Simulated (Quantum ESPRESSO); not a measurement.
**Geometry relaxation, with input and output: WS2 (part 1 of 4)**

- system: WS2 (R3m, 3 atoms in the cell)
- method: Kohn-Sham DFT of a periodic cell, PBEsol, GBRV 1.5 PBEsol, no spin polarisation (Quantum ESPRESSO 7.5)

The structure derives from an entry of the Crystallography Open Database.

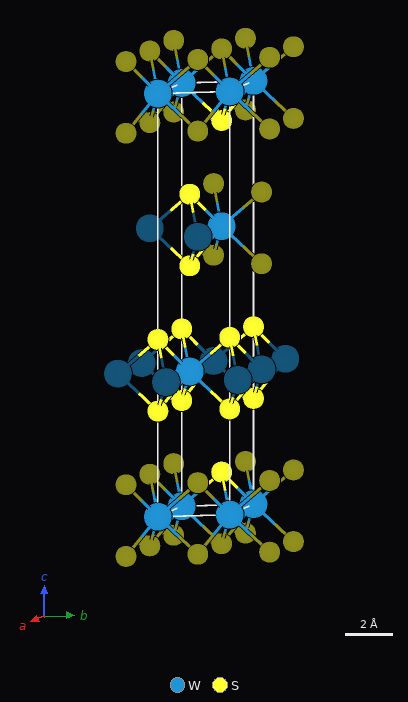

The starting structure (ball-and-stick view of the cell 3 times as large as that of the calculation, set on its symmetry axes, seen slightly off an axis; neighbours outside the cell are drawn fainter). An atom can appear more than once, as a periodic image. Near neighbours in the periodic cell (some may lie outside the picture): W has 6 S at 2.39 to 2.42 Å; S has 3 W at 2.39 to 2.42 Å.

## Input
```
&CONTROL
  calculation = 'relax'
  prefix = 'pwscf'
  outdir = './tmp'
  pseudo_dir = './pseudo'
  tprnfor = .true.
  tstress = .true.
  disk_io = 'low'
  nstep = 40
  forc_conv_thr = 0.0004
  etot_conv_thr = 1d-05
/
&SYSTEM
  ibrav = 0
  nat = 3
  ntyp = 2
  ecutwfc = 56
  ecutrho = 448
  nbnd = 20
  occupations = 'smearing'
  smearing = 'fd'
  degauss = 0.00367493
/
&ELECTRONS
  conv_thr = 6d-10
  electron_maxstep = 120
  mixing_beta = 0.5
/
&IONS
  ion_dynamics = 'bfgs'
/
ATOMIC_SPECIES
W    183.8400 w_pbesol_v1.2.uspp.F.UPF
S     32.0600 s_pbesol_v1.4.uspp.F.UPF
CELL_PARAMETERS angstrom
   1.5790000000    0.9116360751    6.1633333333
  -1.5790000000    0.9116360751    6.1633333333
   0.0000000000   -1.8232721501    6.1633333333
ATOMIC_POSITIONS angstrom
W      0.0000000000    0.0000000000    0.0000000000
S      0.0000000000    0.0000000001   10.7426899999
S      0.0000000000    0.0000000001   13.8730469999
K_POINTS automatic
6 6 6 0 0 0
```

Hardware: 2 threads of Arm Neoverse V2, 24 GiB of memory available, shared host.

Launch command:
```bash
OMP_NUM_THREADS=1 mpirun -n 2 pw.x -nk 2 -in pw.in > pw.out
```

## Log
```
This program is part of the open-source Quantum ESPRESSO suite
     for quantum simulation of materials; please cite
         "P. Giannozzi et al., J. Phys.:Condens. Matter 21 395502 (2009);
         "P. Giannozzi et al., J. Phys.:Condens. Matter 29 465901 (2017);
         "P. Giannozzi et al., J. Chem. Phys. 152 154105 (2020);
          URL
     in publications or presentations arising from this work. More details at

     Message from routine setup:
     using ibrav=0 with symmetry is DISCOURAGED, use correct ibrav instead

     K-points division:     npool     =       2
     Subspace diagonalization in iterative solution of the eigenvalue problem:
     a serial algorithm will be used

     G-vector sticks info
     --------------------
     sticks:   dense  smooth     PW     G-vecs:    dense   smooth      PW
     Sum        2491    1251    403                57493    20353    3673

     Using Slab Decomposition

     bravais-lattice index     =            0
     lattice parameter (alat)  =      12.1460  a.u.
     unit-cell volume          =     359.2255 (a.u.)^3
     number of atoms/cell      =            3
     number of atomic types    =            2
     number of electrons       =        26.00
     number of Kohn-Sham states=           20
     kinetic-energy cutoff     =      56.0000  Ry
     charge density cutoff     =     448.0000  Ry
     scf convergence threshold =      6.0E-10
     mixing beta               =       0.5000
     number of iterations used =            8  plain     mixing
     energy convergence thresh.=      1.0E-05
     force convergence thresh. =      4.0E-04
     Exchange-correlation= SLA  PW   PSX  PSC
                           (   1   4  10   8   0   0   0)
     nstep                     =           40

     celldm(1)=  12.145956  celldm(2)=   0.000000  celldm(3)=   0.000000
     celldm(4)=   0.000000  celldm(5)=   0.000000  celldm(6)=   0.000000

     crystal axes: (cart. coord. in units of alat)
               a(1) = (   0.245668   0.141837   0.958921 )
               a(2) = (  -0.245668   0.141837   0.958921 )
               a(3) = (   0.000000  -0.283673   0.958921 )

     reciprocal axes: (cart. coord. in units 2 pi/alat)
               b(1) = (  2.035264  1.175060  0.347613 )
               b(2) = ( -2.035264  1.175060  0.347613 )
               b(3) = (  0.000000 -2.350120  0.347613 )

     PseudoPot. # 1 for W  read from file:
     w_pbesol_v1.2.uspp.F.UPF
     Pseudo is Ultrasoft + core correction, Zval = 14.0
     Generated by new atomic code, or converted to UPF format
     Using radial grid of  923 points,  8 beta functions with:
                l(1) =   0
                l(2) =   0
                l(3) =   0
                l(4) =   1
                l(5) =   1
                l(6) =   2
                l(7) =   2
                l(8) =   3
     Q(r) pseudized with  6 coefficients,  rinner =    1.350   1.350   1.350
                                                       1.350   1.350   1.350
                                                       1.350

     PseudoPot. # 2 for S  read from file:
     s_pbesol_v1.4.uspp.F.UPF
     Pseudo is Ultrasoft + core correction, Zval =  6.0
     Generated by new atomic code, or converted to UPF format
     Using radial grid of  907 points,  6 beta functions with:
                l(1) =   0
                l(2) =   0
                l(3) =   1
                l(4) =   1
                l(5) =   2
                l(6) =   2
     Q(r) pseudized with  8 coefficients,  rinner =    1.300   1.300   1.300
                                                       1.300   1.300

     atomic species   valence    mass     pseudopotential
     W                14.00   183.84000     W ( 1.00)
     S                 6.00    32.06000     S ( 1.00)

      6 Sym. Ops. (no inversion) found

   Cartesian axes

     site n.     atom                  positions (alat units)
         1        W      tau(   1) = (   0.0000000   0.0000000   0.0000000  )
         2        S      tau(   2) = (   0.0000000   0.0000000   1.6713992  )
         3        S      tau(   3) = (   0.0000000   0.0000000   2.1584352  )

     number of k points=    32  Fermi-Dirac smearing, width (Ry)=  0.0037
                       cart. coord. in units 2pi/alat
        k(    1) = (   0.0000000   0.0000000   0.0000000), wk =   0.0092593
        k(    2) = (   0.0000000  -0.3916867   0.0579355), wk =   0.0555556
        k(    3) = (   0.0000000  -0.7833734   0.1158710), wk =   0.0555556
        k(    4) = (   0.0000000   1.1750601  -0.1738065), wk =   0.0277778
        k(    5) = (  -0.3392106  -0.1958434   0.1158710), wk =   0.0555556
        k(    6) = (  -0.3392106  -0.5875301   0.1738065), wk =   0.1111111
        k(    7) = (  -0.3392106   1.3709035  -0.1158710), wk =   0.1111111
        k(    8) = (  -0.3392106   0.9792168  -0.0579355), wk =   0.1111111
        k(    9) = (  -0.3392106   0.5875301  -0.0000000), wk =   0.0555556
        k(   10) = (  -0.6784213  -0.3916867   0.2317420), wk =   0.0555556
        k(   11) = (  -0.6784213   1.5667469  -0.0579355), wk =   0.1111111
        k(   12) = (  -0.6784213   1.1750601  -0.0000000), wk =   0.0555556
        k(   13) = (   1.0176319   0.5875301  -0.3476129), wk =   0.0277778
        k(   14) = (   0.0000000   0.0000000   0.1738065), wk =   0.0185185
        k(   15) = (   0.0000000  -0.3916867   0.2317420), wk =   0.0555556
        k(   16) = (   0.0000000   1.5667469  -0.0579355), wk =   0.0555556
        k(   17) = (   0.0000000   1.1750601  -0.0000000), wk =   0.0555556
        k(   18) = (   0.0000000   0.7833734   0.0579355), wk =   0.0555556
        k(   19) = (  -0.3392106  -0.1958434   0.2896775), wk =   0.0555556
        k(   20) = (  -0.3392106   1.7625902  -0.0000000), wk =   0.1111111
        k(   21) = (  -0.3392106   1.3709035   0.0579355), wk =   0.1111111
        k(   22) = (  -0.3392106   0.9792168   0.1158710), wk =   0.1111111
        k(   23) = (   1.3568426   0.7833734  -0.2896775), wk =   0.0555556
        k(   24) = (   1.3568426   0.3916867  -0.2317420), wk =   0.1111111
        k(   25) = (   1.3568426  -0.0000000  -0.1738065), wk =   0.0555556
        k(   26) = (   1.0176319   0.5875301  -0.1738065), wk =   0.0555556
        k(   27) = (   0.0000000   0.0000000   0.3476129), wk =   0.0185185
        k(   28) = (   0.0000000   1.9584336   0.0579355), wk =   0.0555556
        k(   29) = (   0.0000000   1.5667469   0.1158710), wk =   0.0555556
        k(   30) = (   1.6960532   0.9792168  -0.2317420), wk =   0.0555556
        k(   31) = (   1.6960532   0.5875301  -0.1738065), wk =   0.0555556
        k(   32) = (   0.0000000   0.0000000  -0.5214194), wk =   0.0092593

     Dense  grid:    57493 G-vectors     FFT dimensions: (  81,  81,  81)

     Smooth grid:    20353 G-vectors     FFT dimensions: (  60,  60,  60)

     Initial potential from superposition of free atoms

     starting charge      25.8996, renormalised to      26.0000

     negative rho (up, down):  6.261E-02 0.000E+00
     Starting wfcs are   21 randomized atomic wfcs

     Self-consistent Calculation

     iteration #  1     ecut=    56.00 Ry     beta= 0.50
     Davidson diagonalization with overlap
     ethr =  1.00E-02,  avg # of iterations =  5.4

     Threshold (ethr) on eigenvalues was too large:
     Diagonalizing with lowered threshold

     Davidson diagonalization with overlap
     ethr =  3.08E-04,  avg # of iterations =  4.3

     negative rho (up, down):  6.464E-02 0.000E+00

     total energy              =    -207.25018042 Ry
     estimated scf accuracy    <       0.08896541 Ry

     iteration #  2     ecut=    56.00 Ry     beta= 0.50
     Davidson diagonalization with overlap
     ethr =  3.42E-04,  avg # of iterations =  2.4

     negative rho (up, down):  6.623E-02 0.000E+00

     total energy              =    -207.26206086 Ry
     estimated scf accuracy    <       0.01193014 Ry

     iteration #  3     ecut=    56.00 Ry     beta= 0.50
     Davidson diagonalization with overlap
     ethr =  4.59E-05,  avg # of iterations =  4.0

     negative rho (up, down):  6.666E-02 0.000E+00

     total energy              =    -207.26292993 Ry
     estimated scf accuracy    <       0.01848803 Ry

     iteration #  4     ecut=    56.00 Ry     beta= 0.50
     Davidson diagonalization with overlap
     ethr =  4.59E-05,  avg # of iterations =  1.9

     negative rho (up, down):  6.753E-02 0.000E+00

     total energy              =    -207.26567766 Ry
     estimated scf accuracy    <       0.00069387 Ry

     iteration #  5     ecut=    56.00 Ry     beta= 0.50
     Davidson diagonalization with overlap
     ethr =  2.67E-06,  avg # of iterations =  4.7

     negative rho (up, down):  6.757E-02 0.000E+00

     total energy              =    -207.26574350 Ry
     estimated scf accuracy    <       0.00008661 Ry

     iteration #  6     ecut=    56.00 Ry     beta= 0.50
     Davidson diagonalization with overlap
     ethr =  3.33E-07,  avg # of iterations =  2.3

     negative rho (up, down):  6.754E-02 0.000E+00

     total energy              =    -207.26576303 Ry
     estimated scf accuracy    <       0.00001950 Ry

     iteration #  7     ecut=    56.00 Ry     beta= 0.50
     Davidson diagonalization with overlap
     ethr =  7.50E-08,  avg # of iterations =  2.5

     negative rho (up, down):  6.745E-02 0.000E+00

     total energy              =    -207.26576824 Ry
     estimated scf accuracy    <       0.00000117 Ry

     iteration #  8     ecut=    56.00 Ry     beta= 0.50
     Davidson diagonalization with overlap
     ethr =  4.51E-09,  avg # of iterations =  4.5

     negative rho (up, down):  6.742E-02 0.000E+00

     total energy              =    -207.26576903 Ry
     estimated scf accuracy    <       0.00000006 Ry

     iteration #  9     ecut=    56.00 Ry     beta= 0.50
     Davidson diagonalization with overlap
     ethr =  2.31E-10,  avg # of iterations =  3.4

     negative rho (up, down):  6.740E-02 0.000E+00

     total energy              =    -207.26576906 Ry
     estimated scf accuracy    <       0.00000001 Ry

     iteration # 10     ecut=    56.00 Ry     beta= 0.50
     Davidson diagonalization with overlap
     ethr =  4.97E-11,  avg # of iterations =  2.4

     negative rho (up, down):  6.740E-02 0.000E+00

     End of self-consistent calculation

          k = 0.0000 0.0000 0.0000 (  2547 PWs)   bands (ev):

   -62.9348 -27.2075 -27.0181 -27.0181  -3.9956  -1.9782   3.9743   8.1278
     8.1278   9.3862   9.3862  10.1151  10.4483  13.8595  13.8595  14.2234
    14.2234  16.2935  19.3465  20.0348

          k = 0.0000-0.3917 0.0579 (  2536 PWs)   bands (ev):

   -62.9301 -27.1906 -27.1113 -27.0398  -3.5305  -1.8446   4.5252   7.1180
     8.1304   8.5466   8.7863  10.1134  10.4492  13.1792  13.8582  14.0458
    14.6006  17.9321  19.9542  20.5968

          k = 0.0000-0.7834 0.1159 (  2541 PWs)   bands (ev):

   -62.9206 -27.2933 -27.1565 -27.0827  -2.4242  -1.5330   4.9443   6.1452
     6.6212   7.8562   9.3482   9.4815   9.7417  13.3487  13.6994  14.9713
    15.3653  17.6575  18.9180  19.3724

          k = 0.0000 1.1751-0.1738 (  2552 PWs)   bands (ev):

   -62.9159 -27.3822 -27.1394 -27.1040  -1.7071  -1.3489   4.2844   5.7692
     6.3562   7.5069   9.1104   9.8695   9.9358  13.9718  14.2582  15.2486
    15.5416  15.9764  18.0674  18.8941

          k =-0.3392-0.1958 0.1159 (  2533 PWs)   bands (ev):

   -62.9301 -27.1906 -27.1113 -27.0398  -3.5141  -1.8764   4.5955   7.1288
     8.0754   8.5336   8.8101   9.8696  10.6199  13.2475  13.7545  14.0703
    14.6708  17.9775  19.9688  20.4461

          k =-0.3392-0.5875 0.1738 (  2539 PWs)   bands (ev):

   -62.9230 -27.2312 -27.1650 -27.0896  -2.7056  -1.6567   5.3197   6.2508
     7.0357   7.6584   8.7306   9.7354  10.1289  12.8651  13.7615  14.3152
    15.6898  18.9821  19.7614  20.3442

          k =-0.3392 1.3709-0.1159 (  2544 PWs)   bands (ev):

   -62.9159 -27.3368 -27.1513 -27.1394  -1.7177  -1.3466   4.8545   5.6471
     6.4963   7.4799   8.2999   9.0808  10.3503  13.5050  14.3143  14.6465
    16.0459  16.9534  19.4899  19.9411

          k =-0.3392 0.9792-0.0579 (  2552 PWs)   bands (ev):

   -62.9159 -27.3368 -27.1513 -27.1394  -1.7435  -1.3179   4.8310   5.6485
     6.5006   7.5825   8.2113   9.1039  10.3650  13.3110  14.3217  14.6672
    15.9856  17.3747  19.3550  20.0094

          k =-0.3392 0.5875-0.0000 (  2543 PWs)   bands (ev):

   -62.9230 -27.2312 -27.1650 -27.0896  -2.7467  -1.5938   5.1836   6.2635
     7.0206   7.7490   8.7504   9.9067  10.1184  12.6600  13.8042  14.2826
    15.6880  19.0694  19.7183  20.3224

          k =-0.6784-0.3917 0.2317 (  2536 PWs)   bands (ev):

   -62.9206 -27.2933 -27.1565 -27.0827  -2.3683  -1.6134   5.0674   6.1684
     6.6530   7.9212   8.9546   9.3776   9.8062  13.5466  13.5585  14.8399
    15.6910  17.8842  18.7526  19.9655

          k =-0.6784 1.5667-0.0579 (  2545 PWs)   bands (ev):

   -62.9159 -27.3368 -27.1513 -27.1394  -1.6762  -1.3983   4.9453   5.5886
     6.7536   7.4228   8.0430   8.8571  10.4135  13.5981  14.3537  14.8837
    15.7729  17.8848  19.0322  19.6286

          k =-0.6784 1.1751-0.0000 (  2553 PWs)   bands (ev):

   -62.9136 -27.2908 -27.2541 -27.1309  -1.3390  -1.2100   5.0775   5.5104
     6.3725   7.0172   7.6909   8.6057  10.9953  12.8805  14.1826  15.1078
    16.6158  17.4378  18.5632  20.5159

          k = 1.0176 0.5875-0.3476 (  2550 PWs)   bands (ev):

   -62.9159 -27.3822 -27.1394 -27.1040  -1.6183  -1.4556   4.4271   5.5884
     6.6581   7.5889   8.4978   9.6704  10.1176  13.9264  14.3708  14.8525
    16.0503  16.5551  18.3766  19.6570

          k = 0.0000 0.0000 0.1738 (  2542 PWs)   bands (ev):

   -62.9348 -27.2075 -27.0181 -27.0181  -3.9475  -2.0821   4.1916   8.1238
     8.1238   9.2568   9.3943   9.3943  11.0854  13.8804  13.8804  14.1906
    14.1906  16.3553  19.4580  20.2667

          k = 0.0000-0.3917 0.2317 (  2539 PWs)   bands (ev):

   -62.9301 -27.1906 -27.1113 -27.0398  -3.4563  -1.9822   4.8421   7.0956
     7.8923   8.5487   8.7820   9.6423  10.7124  13.3945  13.8645  14.0178
    14.6113  18.0427  20.0286  20.5859

          k = 0.0000 1.5667-0.0579 (  2548 PWs)   bands (ev):

   -62.9206 -27.2933 -27.1565 -27.0827  -2.3506  -1.6319   5.0537   6.1324
     6.6426   7.8641   9.0779   9.4675   9.7822  13.6799  13.6824  14.8154
    15.4119  17.4263  18.8775  19.9362

          k = 0.0000 1.1751-0.0000 (  2545 PWs)   bands (ev):

   -62.9159 -27.3822 -27.1394 -27.1040  -1.6904  -1.3702   4.3177   5.7271
     6.4190   7.5264   8.9523   9.8198   9.9970  13.9582  14.3169  15.1455
    15.6644  15.9762  18.3707  19.0707

          k = 0.0000 0.7834 0.0579 (  2544 PWs)   bands (ev):

   -62.9206 -27.2933 -27.1565 -27.0827  -2.4314  -1.5254   4.9466   6.2251
     6.5529   7.8836   9.3158   9.4378   9.7456  13.2760  13.6305  14.9877
    15.5099  17.8358  18.8993  19.5294

          k =-0.3392-0.1958 0.2897 (  2533 PWs)   bands (ev):

   -62.9301 -27.1906 -27.1113 -27.0398  -3.4174  -2.0504   5.0154   7.1110
     7.7405   8.5240   8.8283   9.4160  10.8172  13.5379  13.6715  14.0546
    14.7374  18.1152  19.8564  20.5105

          k =-0.3392 1.7626-0.0000 (  2548 PWs)   bands (ev):

   -62.9230 -27.2312 -27.1650 -27.0896  -2.6062  -1.7985   5.6306   6.2908
     6.9803   7.4268   8.6840   9.5205  10.1154  13.1953  13.7757  14.2979
    15.6980  18.7294  19.9296  20.6370

          k =-0.3392 1.3709 0.0579 (  2543 PWs)   bands (ev):

   -62.9159 -27.3368 -27.1513 -27.1394  -1.6628  -1.4095   4.9147   5.6324
     6.6393   7.3017   8.2286   9.0118  10.3672  13.7714  14.3555  14.6203
    16.0181  16.8752  19.6792  19.9088

          k =-0.3392 0.9792 0.1159 (  2549 PWs)   bands (ev):

   -62.9159 -27.3368 -27.1513 -27.1394  -1.7273  -1.3392   4.8700   5.6334
     6.6002   7.5612   8.1116   8.9731  10.3986  13.3536  14.3360  14.8018
    15.8811  17.7174  19.3323  19.9293

          k = 1.3568 0.7834-0.2897 (  2531 PWs)   bands (ev):

   -62.9206 -27.2933 -27.1565 -27.0827  -2.2756  -1.7309   5.1870   6.1184
     6.7322   7.9301   8.6886   9.3626   9.8235  13.5466  13.9523  14.5935
    15.7348  17.6388  18.8495  20.3205

          k = 1.3568 0.3917-0.2317 (  2552 PWs)   bands (ev):

   -62.9159 -27.3368 -27.1513 -27.1394  -1.6311  -1.4463   4.9668   5.5888
     6.8318   7.2250   8.0764   8.9176  10.3985  13.8180  14.4045  14.6925
    15.8338  17.4251  19.1623  19.9074

          k = 1.3568-0.0000-0.1738 (  2558 PWs)   bands (ev):

   -62.9136 -27.2908 -27.2541 -27.1309  -1.3390  -1.2100   5.0766   5.5134
     6.3624   7.0351   7.6773   8.6092  10.9965  12.8804  14.1619  15.1537
    16.5339  17.5600  18.4482  20.6750

          k = 1.0176 0.5875-0.1738 (  2556 PWs)   bands (ev):

   -62.9159 -27.3822 -27.1394 -27.1040  -1.6483  -1.4211   4.3887   5.6369
     6.5678   7.5674   8.6525   9.7203  10.0838  13.9358  14.3775  14.9278
    15.9176  16.2770  18.5070  19.5194

          k = 0.0000 0.0000 0.3476 (  2527 PWs)   bands (ev):

   -62.9348 -27.2076 -27.0181 -27.0181  -3.8361  -2.2985   4.7002   8.1161
     8.1161   8.2784   9.4106   9.4106  11.5387  13.9322  13.9322  14.1160
    14.1160  16.4691  19.6947  20.9172

          k = 0.0000 1.9584 0.0579 (  2530 PWs)   bands (ev):

   -62.9301 -27.1906 -27.1113 -27.0398  -3.3451  -2.1681   5.3562   7.0878
     7.3853   8.5371   8.8021   9.3624  10.8259  13.6628  13.7663  13.9863
    14.6936  18.2074  19.9401  20.6402

          k = 0.0000 1.5667 0.1159 (  2534 PWs)   bands (ev):

   -62.9206 -27.2933 -27.1565 -27.0827  -2.2634  -1.7436   5.1717   6.1623
     6.6501   7.9003   8.7811   9.4088   9.8080  13.6024  14.0150  14.5881
    15.5993  17.3666  19.0284  20.4457

          k = 1.6961 0.9792-0.2317 (  2522 PWs)   bands (ev):

   -62.9301 -27.1906 -27.1113 -27.0398  -3.3204  -2.2068   5.4875   7.0766
     7.2758   8.5254   8.8246   9.2784  10.8602  13.6771  13.7548  13.9830
    14.7493  18.2350  19.7853  20.6837

          k = 1.6961 0.5875-0.1738 (  2530 PWs)   bands (ev):

   -62.9230 -27.2312 -27.1650 -27.0896  -2.5418  -1.8835   5.7909   6.5321
     6.6828   7.3400   8.6555   9.4559  10.1042  13.3028  13.8820  14.2248
    15.7052  18.5925  20.0525  20.8893

          k = 0.0000 0.0000-0.5214 (  2500 PWs)   bands (ev):

   -62.9348 -27.2076 -27.0181 -27.0181  -3.7696  -2.4147   5.0252   7.7985
     8.1122   8.1122   9.4187   9.4187  11.6818  13.9753  13.9753  14.0620
    14.0620  16.5209  19.8255  21.3091

     the Fermi energy is    12.1274 ev
```
